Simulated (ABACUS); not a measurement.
# Geometry relaxation, with input and output: Ir (part 1 of 2)

- system: Ir (Fm-3m, 1 atom in the cell)
- method: Kohn-Sham DFT of a periodic cell, SOGGA, PseudoDojo NC SR 0.4.1 PBE standard, no spin polarisation (ABACUS 3.10.1)

The structure derives from an entry of the Crystallography Open Database.

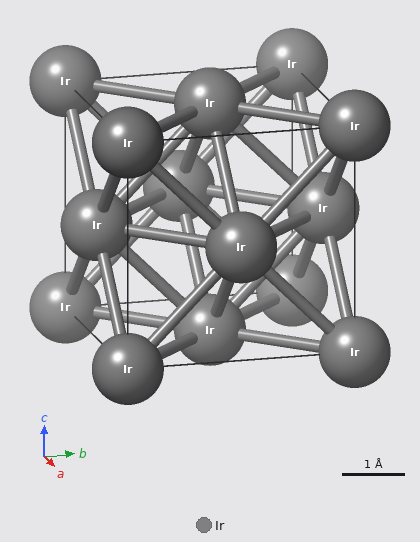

Figure 1. The input geometry (ball-and-stick view of the cell 4 times as large as that of the calculation, set on its symmetry axes, seen slightly off an axis).

**Input file**
```
INPUT_PARAMETERS
suffix              Ir
calculation         cell-relax
basis_type          pw
pseudo_dir          ./
symmetry            1
dft_functional      GGA_X_SOGGA+GGA_C_PBE
ecutwfc             68
pseudo_rcut         10
nspin               1
nbands              13
ks_solver           dav
smearing_method     fd
smearing_sigma      0.00367493
scf_thr             1e-08
scf_nmax            100
mixing_type         broyden
mixing_beta         0.7
cal_force           1
cal_stress          1
relax_nmax          60
force_thr_ev        0.005
relax_method        cg
out_stru            1
stress_thr          1
kpar                4
```

**File STRU**
```
ATOMIC_SPECIES
Ir 192.2170 Ir.upf

LATTICE_CONSTANT
1.8897261246

LATTICE_VECTORS
0.0000000000 1.9156000000 1.9156000000
1.9156000000 0.0000000000 1.9156000000
1.9156000000 1.9156000000 0.0000000000

ATOMIC_POSITIONS
Cartesian

Ir
0.0
1
0.0000000000 0.0000000000 0.0000000000 1 1 1
```

**File KPT**
```
K_POINTS
0
Gamma
10 10 10 0 0 0
```

Launched with:
```bash
OMP_NUM_THREADS=1 mpirun -np 4 abacus > log
```

**The program's output**
```
ABACUS v3.10.1

               Atomic-orbital Based Ab-initio Computation at UStc

 ------------------------------------------------------------------------------------

 READING GENERAL INFORMATION
                           global_out_dir = OUT.Ir/
                           global_in_card = INPUT
                               pseudo_dir = ./
                              orbital_dir =
                                    DSIZE = 4
                                    GSIZE = 1

 READING UNITCELL INFORMATION
                                    ntype = 1
                  lattice constant (Bohr) = 1.88973
              lattice constant (Angstrom) = 1

 READING ATOM TYPE 1
                               atom label = Ir
                      L=0, number of zeta = 1
                      L=1, number of zeta = 1
                      L=2, number of zeta = 1
             number of atom for this type = 1

                        TOTAL ATOM NUMBER = 1
CARTESIAN COORDINATES ( UNIT =       1.889726124600 Bohr ).
    atom                   x                   y                   z     mag                  vx                  vy                  vz
tauc_Ir1            0.0000000000        0.0000000000        0.0000000000  0.0000        0.0000000000        0.0000000000        0.0000000000

                          Volume (Bohr^3) = 94.8727
                             Volume (A^3) = 14.0587

 Lattice vectors: (Cartesian coordinate: in unit of a_0)
                   +0             +1.9156             +1.9156
              +1.9156                  +0             +1.9156
              +1.9156             +1.9156                  +0
 Reciprocal vectors: (Cartesian coordinate: in unit of 2 pi/a_0)
            -0.261015           +0.261015           +0.261015
            +0.261015           -0.261015           +0.261015
            +0.261015           +0.261015           -0.261015
 The esolver type has been set to : ksdft_pw

                PAO radial cut off (Bohr) = 10

 Read in pseudopotential file is Ir.upf
                     pseudopotential type = NC
          exchange-correlation functional = PBE
                 nonlocal core correction = 1
                        valence electrons = 17
                                     lmax = 3
                           number of zeta = 4
                     number of projectors = 8
                           L of projector = 0
                           L of projector = 0
                           L of projector = 1
                           L of projector = 1
                           L of projector = 2
                           L of projector = 2
                           L of projector = 3
                           L of projector = 3
 XC functional updated to : GGA_X_SOGGA+GGA_C_PBE
          exchange-correlation functional = GGA_X_SOGGA+GGA_C_PBE
     initial pseudo atomic orbital number = 10

 SETUP THE ELECTRONS NUMBER
            electron number of element Ir = 17
      total electron number of element Ir = 17
            AUTOSET number of electrons:  = 17
                           occupied bands = 9
                                   NBANDS = 13
                                   NLOCAL = 9

%%%%%%%%%%%%%%%%%%%%%%%%%%%%%%%%%%%%%%%%%%%%%%%%%%%%%%%%%%%%%%%%%%%%%%%%%%%%%%%%%%%%%%%%%%%%%%%%%%%%%%%%%%
 Warning: the number of valence electrons in pseudopotential > 9 for Ir: [Xe] 4f14 5d7 6s2
 Pseudopotentials with additional electrons can yield (more) accurate outcomes, but may be less efficient.
 If you're confident that your chosen pseudopotential is appropriate, you can safely ignore this warning.
%%%%%%%%%%%%%%%%%%%%%%%%%%%%%%%%%%%%%%%%%%%%%%%%%%%%%%%%%%%%%%%%%%%%%%%%%%%%%%%%%%%%%%%%%%%%%%%%%%%%%%%%%%

 SETUP THE PLANE WAVE BASIS
 energy cutoff for charge/potential (unit:Ry) = 272
            fft grid for charge/potential = [ 27, 27, 27 ]
                        fft grid division = [ 1, 1, 1 ]
        big fft grid for charge/potential = [ 27, 27, 27 ]
                                     nbxx = 19683
                                     nrxx = 19683

 SETUP PLANE WAVES FOR CHARGE/POTENTIAL
                    number of plane waves = 7239
                         number of sticks = 499

 PARALLEL PW FOR CHARGE/POTENTIAL
     PROC   COLUMNS(POT)             PW
        1            499           7239
 --------------- sum -------------------
        1            499           7239
                            number of |g| = 123
                                  max |g| = 24.5263
                                  min |g| = 0

----------- Double Check Mixing Parameters Begin ------------
mixing_type: broyden
mixing_beta: 0.7
mixing_gg0: 1
mixing_gg0_min: 0.1
mixing_ndim: 8
----------- Double Check Mixing Parameters End ------------

 LATTICE VECTORS: (CARTESIAN COORDINATE: IN UNIT OF A0)
                   +0             +1.9156             +1.9156
              +1.9156                  +0             +1.9156
              +1.9156             +1.9156                  +0
                       right hand lattice = 1
                                   NORM_A = 2.70907
                                   NORM_B = 2.70907
                                   NORM_C = 2.70907
                           ALPHA (DEGREE) = 60
                           BETA  (DEGREE) = 60
                           GAMMA (DEGREE) = 60

 The lattice vectors have been changed (STRU_SIMPLE.cif)

(for optimal symmetric configuration:)
                             BRAVAIS TYPE = 3
                     BRAVAIS LATTICE NAME = 03. Cubic F (face-centered)
                                    ibrav = 3
                                    IBRAV = 3
                                  BRAVAIS = FACE CENTERED CUBIC
                       LATTICE CONSTANT A = 3.8312
Original cell was already a primitive cell.
                        ROTATION MATRICES = 48
              PURE POINT GROUP OPERATIONS = 48
                   SPACE GROUP OPERATIONS = 48
                              POINT GROUP = O_h
               POINT GROUP IN SPACE GROUP = O_h

 SETUP K-POINTS
                                    nspin = 1
                   Input type of k points = Monkhorst-Pack(Gamma)
                                   nkstot = 1000
                       right hand lattice = 1
(for reciprocal lattice: )
                             BRAVAIS TYPE = 2
                     BRAVAIS LATTICE NAME = 02. Cubic I (body-centered)
                                    ibrav = 2
                       right hand lattice = 1
(for k-lattice: )
                             BRAVAIS TYPE = 2
                     BRAVAIS LATTICE NAME = 02. Cubic I (body-centered)
                                    ibrav = 2
                       right hand lattice = 1
                        ROTATION MATRICES = 48
                               nkstot_ibz = 47
K-POINTS REDUCTION ACCORDING TO SYMMETRY
     IBZ    DIRECT_X    DIRECT_Y    DIRECT_Z  WEIGHT  ibz2bz
       1  0.00000000  0.00000000  0.00000000  0.0010       0
       2  0.10000000  0.10000000  0.10000000  0.0080       1
       3  0.20000000  0.20000000  0.20000000  0.0080       2
       4  0.30000000  0.30000000  0.30000000  0.0080       3
       5  0.40000000  0.40000000  0.40000000  0.0080       4
       6  0.50000000  0.50000000  0.50000000  0.0040       5
       7  0.10000000  0.10000000  0.00000000  0.0060      11
       8  0.20000000  0.20000000  0.10000000  0.0240      12
       9  0.30000000  0.30000000  0.20000000  0.0240      13
      10  0.40000000  0.40000000  0.30000000  0.0240      14
      11  0.50000000  0.50000000  0.40000000  0.0240      15
      12  0.50000000  0.40000000  0.40000000  0.0240      16
      13  0.40000000  0.30000000  0.30000000  0.0240      17
      14  0.30000000  0.20000000  0.20000000  0.0240      18
      15  0.10000000  0.10000000  0.20000000  0.0120      19
      16  0.20000000  0.20000000  0.00000000  0.0060      22
      17  0.30000000  0.30000000  0.10000000  0.0240      23
      18  0.40000000  0.40000000  0.20000000  0.0240      24
      19  0.50000000  0.50000000  0.30000000  0.0240      25
      20 -0.40000000  0.40000000  0.40000000  0.0240      26
      21  0.50000000  0.30000000  0.30000000  0.0240      27
      22  0.40000000  0.20000000  0.20000000  0.0120      28
      23  0.30000000  0.30000000  0.00000000  0.0060      33
      24  0.40000000  0.40000000  0.10000000  0.0240      34
      25  0.50000000  0.50000000  0.20000000  0.0240      35
      26 -0.30000000  0.40000000  0.40000000  0.0240      36
      27 -0.40000000  0.30000000  0.30000000  0.0120      37
      28  0.40000000  0.40000000  0.00000000  0.0060      44
      29  0.50000000  0.50000000  0.10000000  0.0240      45
      30 -0.20000000  0.40000000  0.40000000  0.0120      46
[... 17 further k points ...]

                               nkstot now = 47
[... K-POINTS DIRECT COORDINATES: 47 rows ...]

           k-point number in this process = 12
       minimum distributed K point number = 11
[... stars of the k points ...]

[... K-POINTS CARTESIAN COORDINATES: 12 rows ...]

[... K-POINTS DIRECT COORDINATES: 12 rows ...]

 SETUP PLANE WAVES FOR WAVE FUNCTIONS
     energy cutoff for wavefunc (unit:Ry) = 68
              fft grid for wave functions = [ 27, 27, 27 ]
                    number of plane waves = 1211
                         number of sticks = 151

 PARALLEL PW FOR WAVE FUNCTIONS
     PROC   COLUMNS(POT)             PW
        1            151           1211
 --------------- sum -------------------
        1            151           1211

 SETUP NONLOCAL PSEUDOPOTENTIALS IN PLANE WAVE BASIS
 Ir non-local projectors:
 projector 1 L=0
 projector 2 L=0
 projector 3 L=1
 projector 4 L=1
 projector 5 L=2
 projector 6 L=2
 projector 7 L=3
 projector 8 L=3
      TOTAL NUMBER OF NONLOCAL PROJECTORS = 32

 Init Non-Local PseudoPotential table :
 Init Non-Local-Pseudopotential done.

                                     npwx = 914

 Make real space PAO into reciprocal space.
       max mesh points in Pseudopotential = 1001
     dq(describe PAO in reciprocal space) = 0.01
                                    max q = 1657

 number of pseudo atomic orbitals for Ir is 4
WARNING: norm of atomic wavefunction # 4 of atomic type Ir is 0.999964, renormalized

 -------------------------------------------
 STEP OF RELAXATION : 1
 -------------------------------------------
                                 init_chg = atomic

 PW ALGORITHM --------------- ION=   1  ELEC=   1--------------------------------
 Notice: Threshold on eigenvalues was too large.
 hsover_error=0.17 > DRHO=0.028653
 Origin diag ethr = 0.01
 New diag ethr = 0.000168547

 Density error is 0.0290971503131
                          Error Threshold = 0.00016854730675
----------------------------------------------------------
     Energy           Rydberg                 eV
----------------------------------------------------------
 E_KohnSham     -229.8115924833      -3126.7471242267
 E_Harris       -231.2202592503      -3145.9130188416
 E_Fermi        1.9589194199         26.6524660341
----------------------------------------------------------

 PW ALGORITHM --------------- ION=   1  ELEC=   2--------------------------------

 Density error is 0.00261867662246
                          Error Threshold = 0.000171159707724
----------------------------------------------------------
     Energy           Rydberg                 eV
----------------------------------------------------------
 E_KohnSham     -229.8190723466      -3126.8488929880
 E_Harris       -229.4106833043      -3121.2924750121
 E_Fermi        1.9062207323         25.9354636046
----------------------------------------------------------

 PW ALGORITHM --------------- ION=   1  ELEC=   3--------------------------------

 Density error is 5.9400221975e-05
                          Error Threshold = 1.54039801321e-05
----------------------------------------------------------
     Energy           Rydberg                 eV
----------------------------------------------------------
 E_KohnSham     -229.8196777534      -3126.8571299699
 E_Harris       -229.8506030297      -3127.2778899404
 E_Fermi        1.9188957546         26.1079161308
----------------------------------------------------------

 PW ALGORITHM --------------- ION=   1  ELEC=   4--------------------------------

 Density error is 2.5940659523e-07
                          Error Threshold = 3.49413070441e-07
----------------------------------------------------------
     Energy           Rydberg                 eV
----------------------------------------------------------
 E_KohnSham     -229.8196833414      -3126.8572059981
 E_Harris       -229.8201546590      -3126.8636186030
 E_Fermi        1.9178955581         26.0943077587
----------------------------------------------------------

 PW ALGORITHM --------------- ION=   1  ELEC=   5--------------------------------

 Density error is 1.84936863045e-08
                          Error Threshold = 1.52592114841e-09
----------------------------------------------------------
     Energy           Rydberg                 eV
----------------------------------------------------------
 E_KohnSham     -229.8196835684      -3126.8572090871
 E_Harris       -229.8189082083      -3126.8466597718
 E_Fermi        1.9178940078         26.0942866665
----------------------------------------------------------

 PW ALGORITHM --------------- ION=   1  ELEC=   6--------------------------------

 Density error is 2.93186520589e-10
                          Error Threshold = 1.08786390026e-10
----------------------------------------------------------
     Energy           Rydberg                 eV
----------------------------------------------------------
 E_KohnSham     -229.8196835710      -3126.8572091222
 E_KS(sigma->0) -229.8193571373      -3126.8527677637
 E_Harris       -229.8197668062      -3126.8583415962
 E_band         -5.8852141669        -80.0724466196
 E_one_elec     -32.3639637109       -440.3343163340
 E_Hartree      28.7720460875        391.4637699088
 E_xc           -43.2105366368       -587.9095118979
 E_Ewald        -183.0165764434      -2490.0682680822
 E_entropy(-TS) -0.0006528674        -0.0088827169
 E_descf        0.0000000000         0.0000000000
 E_exx          0.0000000000         0.0000000000
 E_Fermi        1.9179197946         26.0946375133
----------------------------------------------------------
```
